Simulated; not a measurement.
Cell and atoms:

```
CELL_PARAMETERS angstrom
4.83330 0.00000 0.00000
-2.41665 4.18576 0.00000
0.00000 0.00000 7.93840
ATOMIC_POSITIONS crystal
Ti 0.33333 0.66667 0.06398
Ti 0.66667 0.33333 0.56398
Ti 0.33333 0.66667 0.43602
Ti 0.66667 0.33333 0.93602
Mn 0.00000 0.00000 0.00000
Mn 0.00000 0.00000 0.50000
Mn 0.82786 0.65572 0.25000
Mn 0.17214 0.82786 0.75000
Mn 0.34428 0.17214 0.25000
Mn 0.17214 0.34428 0.75000
Mn 0.82786 0.17214 0.25000
Mn 0.65572 0.82786 0.75000
```

### What would you see if this were drawn?

The material is TiMn2. The lattice is primitive hexagonal and the space group P6_3/mmc (No. 194). Counting shared atoms by their share gives 4 Ti, 8 Mn, or 12 atoms. Ti is linked to twelve Mn and four Ti (2.83 Å to Mn, 2.95 to 2.97 Å to Ti). Mn bonds to six Ti and six Mn (2.83 Å to Ti, 2.34 to 2.50 Å to Mn). The bonds build a three-dimensional framework.

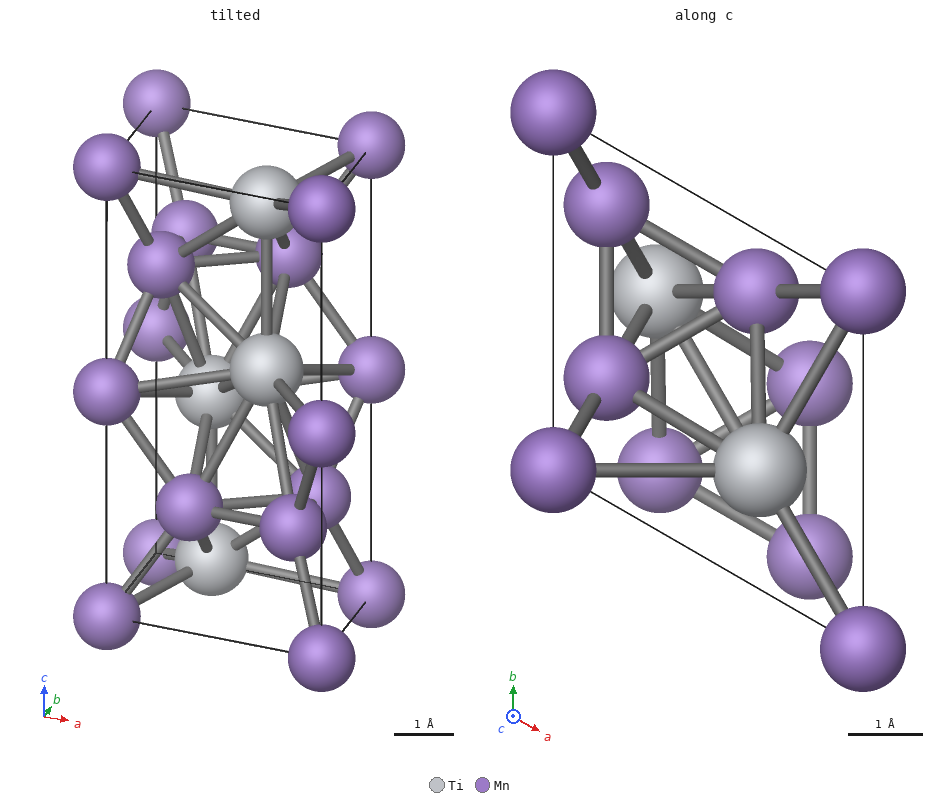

The figure gives a ball-and-stick picture of the atoms, viewed slightly off an axis and along the c axis. One conventional unit cell is framed, with atoms on its boundary repeated.

The model was built from a structure as deposited in the Crystallography Open Database. Earlier steps of the study may have refined or changed the cell and positions. The program was used for an electronic-structure calculation on it.

At this level of theory the cell isn't at rest (stretched, at -10 GPa), so its distances can differ from those at equilibrium, the more so the softer the solid.

Run time: the PBE single point behind this (12 atoms in its input) took 62 s on 4 threads of Intel Xeon 6975P-C (Granite Rapids), with a peak memory of 1.2 GiB. Command: `dft run input.yaml --threads 4 --pin off --max-ram 8192MiB --backend cpu --events-out ev --progress --plain --runs-dir out`. The host was shared, so the time is rough. The program was a development build.
